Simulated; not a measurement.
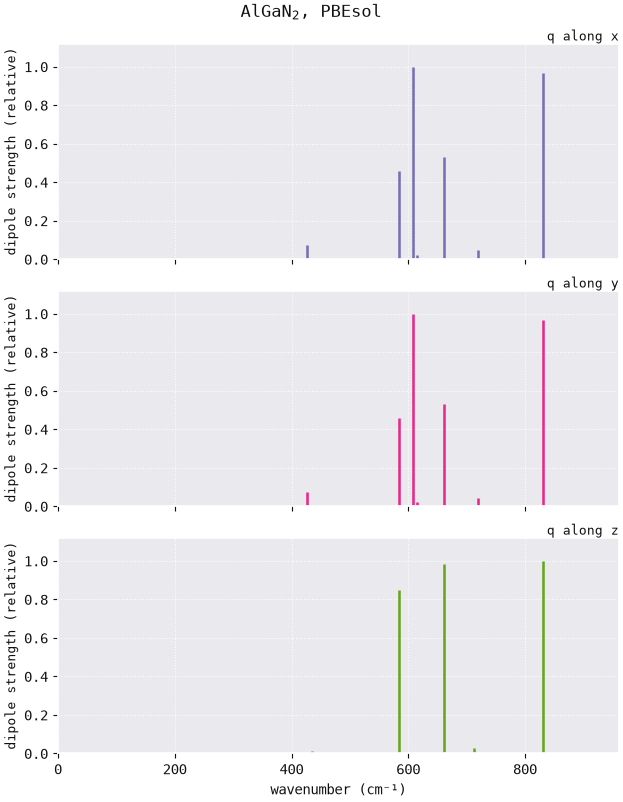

The picture above shows the polar optical modes, transverse and longitudinal, for each direction of approach to the zone centre for AlGaN₂, space group P3m1 (No. 156). Each panel is scaled to its strongest line.

The given structure:
```
Al Ga N
1.0
     3.12178    0.00000    0.00000
    -1.56089    2.70354    0.00000
     0.00000    0.00000    5.05359
Al Ga N
1 1 2
Direct
  0.00000 0.00000 0.99969
  0.66667 0.33333 0.49715
  0.66667 0.33333 0.11243
  0.00000 0.00000 0.62713
```

Calculation: optical phonons of an insulator on the approach to the zone centre along x, y and z with the field of polar modes, imaginary frequencies are negative; plane waves with PAW datasets. Level: PBEsol, no spin polarisation.

wave cutoff 420 eV; k mesh 12×12×6; occupations fixed; pressure 5 GPa.

Where do the polar lines stronger than 2 % of the strongest lie for each direction?

Answer. Along x the polar lines lie at 425.8, 583.8, 608.1, 614.6, 661.1, 719.8, 830.6 cm⁻¹; along y the polar lines lie at 425.8, 583.8, 608.1, 614.6, 661.1, 719.8, 830.6 cm⁻¹; along z the polar lines lie at 583.8, 661.1, 711.8, 831.0 cm⁻¹.

Cost: the PBEsol phonon run behind this took 2.7 min of wall time on one thread of Intel Xeon 6975P-C (Granite Rapids), with a peak memory of 1.5 GiB. Command: `dft run input.yaml --threads 1 --pin off --max-ram 3072MiB --backend cpu --events-out ev --progress --plain --runs-dir out`. The host was shared, so the time is rough. The program was a development build.
